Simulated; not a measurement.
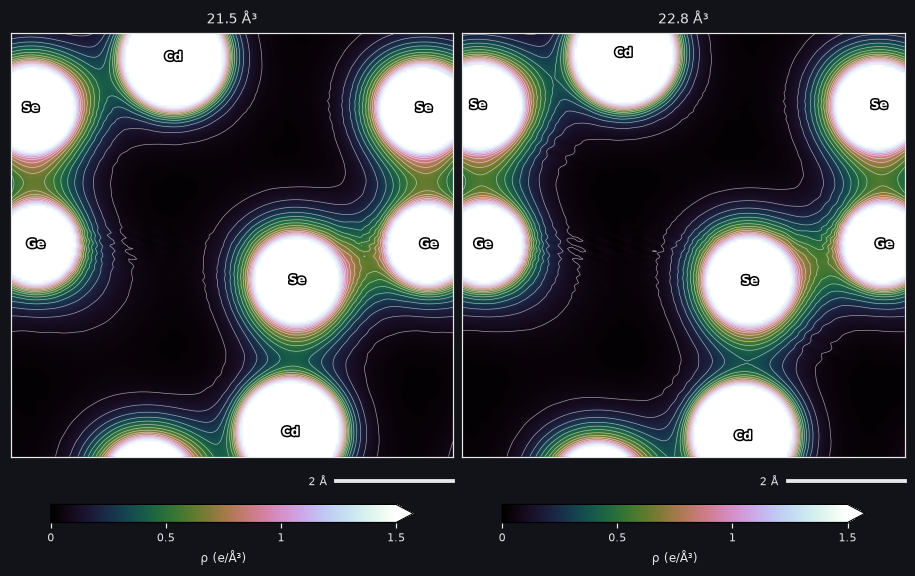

CdCu₂GeSe₄. The valence electron density of cells scaled evenly to different volumes (given per atom above each panel), on the (11̄0) plane of each (indices in the axes of the cell below), at one length scale and on one colour scale.

Method: Kohn-Sham DFT of a periodic cell, PBEsol, built-in PAW.

In a PAW calculation such maps are meaningful between the atoms, not at the nuclei.

The largest cell:

```xyz
8
Lattice="-2.8741 2.8741 5.5267 2.8741 -2.8741 5.5267 2.8741 2.8741 -5.5267" Properties=species:S:1:pos:R:3 pbc="T T T"
Cd    0.0000    0.0000    0.0000
Se    1.3192   -1.3192    4.0488
Se    1.3192    1.3192    7.0045
Se   -1.3192    1.3192    4.0488
Se    1.5549    1.5549    1.4778
Ge    0.0000    0.0000    5.5267
Cu    0.0000    2.8741    2.7633
Cu    2.8741    0.0000    2.7633
```

| volume (Å³/atom) | Ge–Se contact in the plane (Å) | ρ at its midpoint (e/Å³) | pressure (GPa) | 
| --- | --- | --- | --- |
| 21.46 | 2.331 | 0.650 | 4.3 | 
| 21.91 | 2.348 | ? | ? | 
| 22.83 | 2.380 | 0.600 | −0.3 | 

**What values belong in the row with question marks?**

Over the known rows ln ρ falls by 1.63 per Å of Ge–Se distance (the line through the two), which gives 0.632 e/Å³ at 2.348 Å; the calculation gives 0.633 e/Å³. For the pressure, a straight line in volume between the neighbouring rows gives 2.8 GPa; the calculation gives 2.6.

Cost: 3 timed runs behind this (PBEsol single point; inputs of 8 atoms) took 20 to 21 s of wall time each, on 4 threads of Arm Neoverse V2. Launch command: `dft run input.yaml --threads 4 --pin off --max-ram 11264MiB --backend cpu --events-out ev --progress --plain --runs-dir out`. The hosts were shared with other jobs. The program was a development build.
